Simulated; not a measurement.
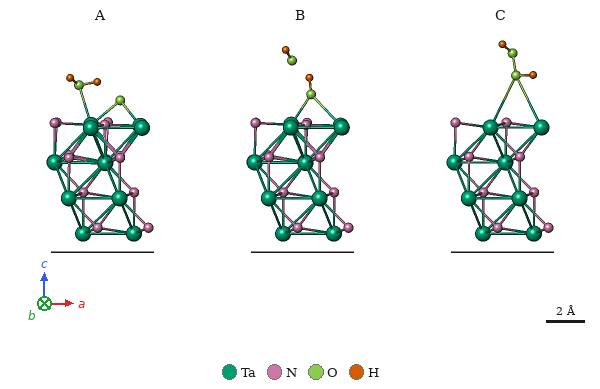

3 geometries from one constrained relaxation of a slab of composition Ta8HN8O (cut from the P-6m2 phase), in shuffled order. The picture is a ball-and-stick view of the cell of the calculation, outlined in the plane, without the vacuum (origin shifted), seen along the b axis.

Case: 1 H2O2 a cell, donor, over a hollow Ta-Ta site. The slab is the (1 0 1) face of TaN with H2O2 on it. 16 atoms are held fixed.

Computed with DFT PBE+D3(BJ), scalar-relativistic, plane waves, PAW. Set-up: plane-wave cutoff 420 eV; k-point mesh 4 × 3 × 1; occupations gaussian; smearing width 0.1 eV; no spin polarisation; dipole correction; atoms relaxed in a fixed cell; force threshold 0.04 eV/Å; at most 100 steps.

Order the frames from highest to lowest energy.

Answer. C, B, A. They are steps 0, 15, 36, at +6.265 eV per cell of the calculation, +2.521 eV per cell of the calculation relative to the last. Over 34 accepted moves (36 points after the start) the energy falls by 6.265 eV per cell of the calculation. Largest force component left free by the constraints: 5.1 eV/Å at the start, 0.022 eV/Å at the end. The line search rejected the trial step at point 20 of the run, counted from 0. 1 step only repeated the SCF at the same geometry. The largest moves, 2.58 Å, are those of O and H atoms. By element the largest moves are H 2.58 Å, O 2.57 Å, N 0.22 Å, Ta 0.15 Å. The lattice vectors keep their values. Among the contacts that change: O–Ta 5.694 → 3.112 Å, O–Ta 4.169 → 2.341 Å, O–Ta 3.163 → 1.967 Å, O–O 1.317 → 2.494 Å. New near contacts form, among them: H–O (1.84 → 1.01 Å), O–Ta (4.17 → 2.34 Å). Near contacts open, among them: H–O (0.99 → 1.71 Å), O–O (1.32 → 2.49 Å). Among the angles between lasting bonds that change: Ta–N–Ta 89.1° → 82.6°, Ta–N–Ta 79.7° → 86.1°, Ta–N–Ta 133.1° → 139.2°. The run may lie on a higher electronic state than the lowest, so the end point isn't shown to be the ground-state structure.

Limits of the set-up: the periodic images lie only 5.9 Å apart, so the values are limited by the cell's size.

The PBE+D3(BJ) relaxation behind this (36 atoms in its input) took 22 min of wall time on 4 threads of Intel Xeon 6975P-C (Granite Rapids), with a peak memory of 4.4 GiB. The command was `dft run input.yaml --threads 4 --pin off --max-ram 10240MiB --backend cpu --events-out ev --progress --plain --runs-dir out`. The host was shared, so the time is rough. The program was a development build.
